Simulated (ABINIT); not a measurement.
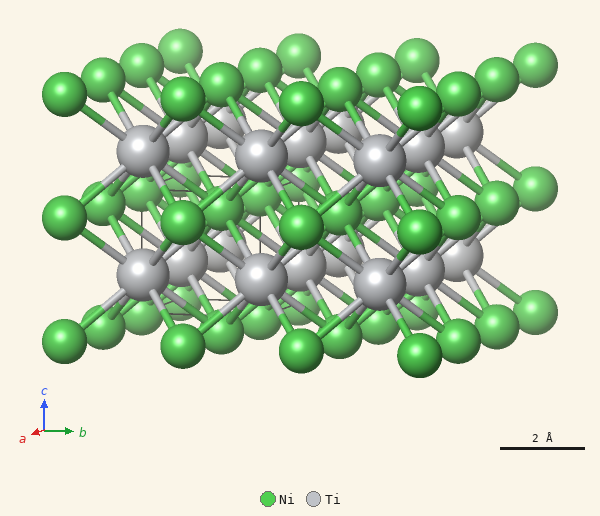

**Figure 1.** The structure (ball-and-stick view of the cell of the calculation, repeated 3 × 3 × 2, seen slightly off an axis). An atom can appear more than once, as a periodic image. Near neighbours in the periodic cell (some may lie outside the picture): Ni has 8 Ti at 2.59 Å; Ti has 8 Ni at 2.59 Å.

## Run report: TiNi, hubbard response calculation (part 1 of 3)

System: TiNi (Pm-3m, 2 atoms in the cell).
Method: Kohn-Sham DFT of a periodic cell, LDA-PZ, DFT+U, JTH PAW LDA v2.0, spin-polarised (ABINIT 10.8.3).

The structure derives from a Materials Project entry.

### What the program printed
```
.Version 10.8.3 of ABINIT
 DATASET    1 : space group P1 (#  1); Bravais aP (primitive triclinic)
================================================================================
 Values of the parameters that define the memory need for DATASET  1.
     intxc =       0    ionmov =       0      iscf =      17    lmnmax =      18
     lnmax =       6     mgfft =      36  mpssoang =       3    mqgrid =    3001
     natom =       2  nloc_mem =       2    nspden =       2   nspinor =       1
    nsppol =       2      nsym =       1    n1xccc =       1    ntypat =       2
    occopt =       3   xclevel =       1
       mpw =        2284          nfft =       46656          nkpt =          36
 PAW method is used; the additional fine FFT grid is defined by:
   mgfftf=        45    nfftf =     91125
================================================================================
================================================================================

 DATASET    2 : space group P1 (#  1); Bravais aP (primitive triclinic)
================================================================================
 Values of the parameters that define the memory need for DATASET  2.
     intxc =       0    ionmov =       0      iscf =      17    lmnmax =      18
     lnmax =       6     mgfft =      36  mpssoang =       3    mqgrid =    3001
     natom =       2  nloc_mem =       2    nspden =       2   nspinor =       1
    nsppol =       2      nsym =       1    n1xccc =       1    ntypat =       2
    occopt =       3   xclevel =       1
       mpw =        2284          nfft =       46656          nkpt =          36
 PAW method is used; the additional fine FFT grid is defined by:
   mgfftf=        45    nfftf =     91125
================================================================================
================================================================================

 DATASET    3 : space group P1 (#  1); Bravais aP (primitive triclinic)
================================================================================
 Values of the parameters that define the memory need for DATASET  3.
     intxc =       0    ionmov =       0      iscf =      17    lmnmax =      18
     lnmax =       6     mgfft =      36  mpssoang =       3    mqgrid =    3001
     natom =       2  nloc_mem =       2    nspden =       2   nspinor =       1
    nsppol =       2      nsym =       1    n1xccc =       1    ntypat =       2
    occopt =       3   xclevel =       1
       mpw =        2284          nfft =       46656          nkpt =          36
 PAW method is used; the additional fine FFT grid is defined by:
   mgfftf=        45    nfftf =     91125
================================================================================
================================================================================

--------------------------------------------------------------------------------
------------- Echo of variables that govern the present computation ------------
--------------------------------------------------------------------------------
 -outvars: echo values of preprocessed input variables --------
            acell      1.0000000000E+00  1.0000000000E+00  1.0000000000E+00 Bohr
              amu      5.86900000E+01  4.78800000E+01
         atvshift1      -0.00367   -0.00367   -0.00367   -0.00367   -0.00367
                        -0.00367   -0.00367   -0.00367   -0.00367   -0.00367
                         0.00000    0.00000    0.00000    0.00000    0.00000
                         0.00000    0.00000    0.00000    0.00000    0.00000
         atvshift2       0.00184    0.00184    0.00184    0.00184    0.00184
                         0.00184    0.00184    0.00184    0.00184    0.00184
                         0.00000    0.00000    0.00000    0.00000    0.00000
                         0.00000    0.00000    0.00000    0.00000    0.00000
         atvshift3       0.00367    0.00367    0.00367    0.00367    0.00367
                         0.00367    0.00367    0.00367    0.00367    0.00367
                         0.00000    0.00000    0.00000    0.00000    0.00000
                         0.00000    0.00000    0.00000    0.00000    0.00000
           diemix      4.50000000E-01
        dmatpuopt           3
             ecut      4.10000000E+01 Hartree
           irdwfk           1
              ixc       -1009
           jdtset        1    2    3
           kptopt           2
         kptrlatt        4    0    0      0    4    0      0    0    4
          kptrlen      2.25865065E+01
            lpawu           2      -1
         macro_uj        1
            natom           2
            nband          20
        natvshift        5
           ndtset           3
            ngfft          36      36      36
          ngfftdg          45      45      45
             nkpt          36
           nspden           2
           nsppol           2
            nstep         120
             nsym           1
           ntypat           2
           occopt           3
        pawecutdg      6.30000000E+01 Hartree
           pawujv1    -3.6749322176E-03 Hartree
           pawujv2     1.8374661088E-03 Hartree
           pawujv3     3.6749322176E-03 Hartree
           prtden           0
        prtebands           0
           prteig           0
            prtwf           0
            rprim      5.6466266318E+00  0.0000000000E+00  0.0000000000E+00
                       0.0000000000E+00  5.6466266318E+00  0.0000000000E+00
                       0.0000000000E+00  0.0000000000E+00  5.6466266318E+00
          spgroup           1
           spinat      0.0000000000E+00  0.0000000000E+00  1.0000000000E+00
                       0.0000000000E+00  0.0000000000E+00 -1.0000000000E+00
           tolvrs      1.00000000E-09
           tsmear      4.99790782E-03 Hartree
            typat      1  2
            upawu      7.34986444E-02  0.00000000E+00 Hartree
          usepawu           1
           useylm           1
           xangst      0.0000000000E+00  0.0000000000E+00  0.0000000000E+00
                       1.4940330650E+00  1.4940330650E+00  1.4940330650E+00
            xcart      0.0000000000E+00  0.0000000000E+00  0.0000000000E+00
                       2.8233133159E+00  2.8233133159E+00  2.8233133159E+00
             xred      0.0000000000E+00  0.0000000000E+00  0.0000000000E+00
                       5.0000000000E-01  5.0000000000E-01  5.0000000000E-01
            znucl       28.00000   22.00000

================================================================================

 chkinp: Checking input parameters for consistency, jdtset=   1.

 chkinp: Checking input parameters for consistency, jdtset=   2.

 chkinp: Checking input parameters for consistency, jdtset=   3.

================================================================================
== DATASET  1 ==================================================================

--- !DatasetInfo
iteration_state: {dtset: 1, }
dimensions: {natom: 2, nkpt: 36, mband: 20, nsppol: 2, nspinor: 1, nspden: 2, mpw: 2284, }
cutoff_energies: {ecut:  41.0, pawecutdg:  63.0, }
electrons: {nelect:   3.00000000E+01, charge:   0.00000000E+00, occopt:   3.00000000E+00, tsmear:   4.99790782E-03, }
meta: {optdriver: 0, ionmov: 0, optcell: 0, iscf: 17, paral_kgb: 0, }
...

 Real(R)+Recip(G) space primitive vectors, cartesian coordinates (Bohr,Bohr^-1):
 R(1)=  5.6466266  0.0000000  0.0000000  G(1)=  0.1770969  0.0000000  0.0000000
 R(2)=  0.0000000  5.6466266  0.0000000  G(2)=  0.0000000  0.1770969  0.0000000
 R(3)=  0.0000000  0.0000000  5.6466266  G(3)=  0.0000000  0.0000000  0.1770969
 Unit cell volume ucvol=  1.8003926E+02 bohr^3
 Angles (23,13,12)=  9.00000000E+01  9.00000000E+01  9.00000000E+01 degrees

 Coarse grid specifications (used for wave-functions):

 getcut: wavevector=  0.0000  0.0000  0.0000  ngfft=  36  36  36
         ecut(hartree)=     41.000   => boxcut(ratio)=   2.21185

 getcut : COMMENT -
  Note that boxcut > 2.2 ; recall that boxcut=Gcut(box)/Gcut(sphere) = 2
  is sufficient for exact treatment of convolution.
  Such a large boxcut is a waste : you could raise ecut
  e.g. ecut=   50.146037 Hartrees makes boxcut=2

 Fine grid specifications (used for densities):

 getcut: wavevector=  0.0000  0.0000  0.0000  ngfft=  45  45  45
         ecut(hartree)=     63.000   => boxcut(ratio)=   2.18086

--- Pseudopotential description ------------------------------------------------
- pspini: atom type   1  psp file is ./Ni.LDA_PW-JTH.xml
 Pseudopotential format is: paw10
 basis_size (lnmax)=  6 (lmn_size= 18), orbitals=   0   0   1   1   2   2
 Spheres core radius: rc_sph= 1.81432190
 Shapefunction is SIN type: shapef(r)=[sin(pi*r/rshp)/(pi*r/rshp)]**2
 Radius for shape functions =  1.60094920
 Compensation charge density is not taken into account in XC energy/potential

- pspini: atom type   2  psp file is ./Ti.LDA_PW-JTH.xml
 Pseudopotential format is: paw10
 basis_size (lnmax)=  6 (lmn_size= 18), orbitals=   0   0   1   1   2   2
 Spheres core radius: rc_sph= 2.30802695
 Shapefunction is BESSEL type: shapef(r,l)=aa(1,l)*jl(q(1,l)*r)+aa(2,l)*jl(q(2,l)*r)
 Radius for shape functions =  2.01037111
 Compensation charge density is not taken into account in XC energy/potential

   1.39954494E+03                                ecore*ucvol(ha*bohr**3)
--------------------------------------------------------------------------------

-inwffil : will read wavefunctions from disk file runi_DS1_WFK

 ******************************************
 DFT+U Method used: FLL
 ******************************************

================================================================================

--- !BeginCycle
iteration_state: {dtset: 1, }
solver: {iscf: 17, nstep: 120, nline: 4, wfoptalg: 10, }
tolerances: {tolvrs: 1.00E-09, }
...

     iter   Etot(hartree)      deltaE(h)  residm     nres2   difmagsph maxmagsph
 ETOT  1  -229.71982423242    -2.297E+02 5.290E-07 1.794E-01 1.768E-06 1.768E-06
 ETOT  2  -229.72045015306    -6.259E-04 2.707E-06 1.728E+00 5.387E-07 2.241E-06
 ETOT  3  -229.71969456784     7.556E-04 1.826E-04 1.676E-03 5.199E-06 7.440E-06
 ETOT  4  -229.71974966233    -5.509E-05 1.655E-06 1.991E-03 4.281E-06 3.159E-06
 ETOT  5  -229.71974884513     8.172E-07 9.011E-08 8.834E-04 9.608E-07 2.198E-06
 ETOT  6  -229.71974851417     3.310E-07 7.340E-09 5.171E-04 1.298E-07 2.150E-06
 ETOT  7  -229.71974818236     3.318E-07 1.109E-08 1.171E-04 3.626E-07 1.787E-06
 ETOT  8  -229.71974808885     9.352E-08 7.916E-09 1.284E-05 6.100E-07 1.177E-06
 ETOT  9  -229.71974807814     1.071E-08 6.116E-10 8.678E-07 1.504E-07 1.027E-06
 ETOT 10  -229.71974807742     7.235E-10 1.169E-10 4.913E-09 2.947E-07 7.322E-07
 ETOT 11  -229.71974807753    -1.146E-10 2.027E-11 1.443E-07 2.633E-07 4.689E-07
 ETOT 12  -229.71974807743     1.003E-10 9.439E-12 7.798E-10 7.410E-08 3.948E-07

 At SCF step   12       nres2   =  7.80E-10 < tolvrs=  1.00E-09 =>converged.

 Cartesian components of stress tensor (hartree/bohr^3)
  sigma(1 1)=  2.93990875E-04  sigma(3 2)= -1.17412628E-10
  sigma(2 2)=  2.93991052E-04  sigma(3 1)=  2.31239769E-11
  sigma(3 3)=  2.93991043E-04  sigma(2 1)= -4.28025014E-11

--- !ResultsGS
iteration_state: {dtset: 1, }
comment   : Summary of ground state results
lattice_vectors:
- [  5.6466266,   0.0000000,   0.0000000, ]
- [  0.0000000,   5.6466266,   0.0000000, ]
- [  0.0000000,   0.0000000,   5.6466266, ]
lattice_lengths: [   5.64663,    5.64663,    5.64663, ]
lattice_angles: [ 90.000,  90.000,  90.000, ] # degrees, (23, 13, 12)
lattice_volume:   1.8003926E+02
convergence: {deltae:  1.003E-10, res2:  7.798E-10, residm:  9.439E-12, diffor: null, }
etotal    :  -2.29719748E+02
entropy   :   0.00000000E+00
fermie    :   3.62616742E-01
cartesian_stress_tensor: # hartree/bohr^3
- [  2.93990875E-04,  -4.28025014E-11,   2.31239769E-11, ]
- [ -4.28025014E-11,   2.93991052E-04,  -1.17412628E-10, ]
- [  2.31239769E-11,  -1.17412628E-10,   2.93991043E-04, ]
pressure_GPa:  -8.6495E+00
xred      :
- [  0.0000E+00,   0.0000E+00,   0.0000E+00, Ni]
- [  5.0000E-01,   5.0000E-01,   5.0000E-01, Ti]
cartesian_forces: # hartree/bohr
- [  5.54921521E-09,  -4.06734565E-09,   8.78354490E-10, ]
- [ -5.54921521E-09,   4.06734565E-09,  -8.78354490E-10, ]
force_length_stats: {min:   6.93603609E-09, max:   6.93603609E-09, mean:   6.93603609E-09, }
...

 Integrated electronic and magnetization densities in atomic spheres:
 ------------------------------------------------------------------------------------------------------------
 Radius=ratsph(iatom), smearing ratsm=  0.0000. Diff(up-dn)=approximate z local magnetic moment.
    Atom    Radius    up_density   dn_density  Total(up+dn)  Diff(up-dn)
    1 Ni   1.81432     7.971321     7.971321     15.942642     0.000000
    2 Ti   2.30803     5.099096     5.099096     10.198192    -0.000000
 ------------------------------------------------------------------------------------------------------------
  Sum:                13.070417    13.070417     26.140834     0.000000
 Total magnetization (from the atomic spheres):                0.000000
 Total magnetization (exact up - dn):                          0.000000

 ---------- DFT+U DATA ---------------------------------------------------

 ====== For Atom     1, occupations for correlated orbitals. lpawu =   2

 Atom   1. Occ. for lpawu and for spin  1 =   3.79510
 Atom   1. Occ. for lpawu and for spin  2 =   3.79510
 => On atom   1,  local Mag. for lpawu is       -0.000000

 == Occupation matrix for correlated orbitals:

 Occupation matrix for spin  1
     0.75762    0.00000   -0.00000   -0.00000   -0.00000
     0.00000    0.75762   -0.00000    0.00000    0.00000
    -0.00000   -0.00000    0.76112   -0.00000    0.00000
    -0.00000    0.00000   -0.00000    0.75762    0.00000
    -0.00000    0.00000    0.00000    0.00000    0.76112

 Occupation matrix for spin  2
     0.75762   -0.00000    0.00000   -0.00000    0.00000
    -0.00000    0.75762    0.00000    0.00000   -0.00000
     0.00000    0.00000    0.76112    0.00000   -0.00000
    -0.00000    0.00000    0.00000    0.75762   -0.00000
     0.00000   -0.00000   -0.00000   -0.00000    0.76112

 ---------- calculate U, (J) start ----------

 All pawujat  ok and equal to   1
 macro_uj=1 and nspden=2: standard determination of Hubbard U-parameter

*********************************************************************
************************  Linear Response U  ************************

 Info printed for perturbed atom:    1

  Perturbations           Occupations
 --------------- -----------------------------
    alpha [eV]     Unscreened      Screened
 --------------- -----------------------------
   0.0000000000   7.5773858198   7.5773858198
  -0.1000000000   7.6020107607   7.5902091185
```
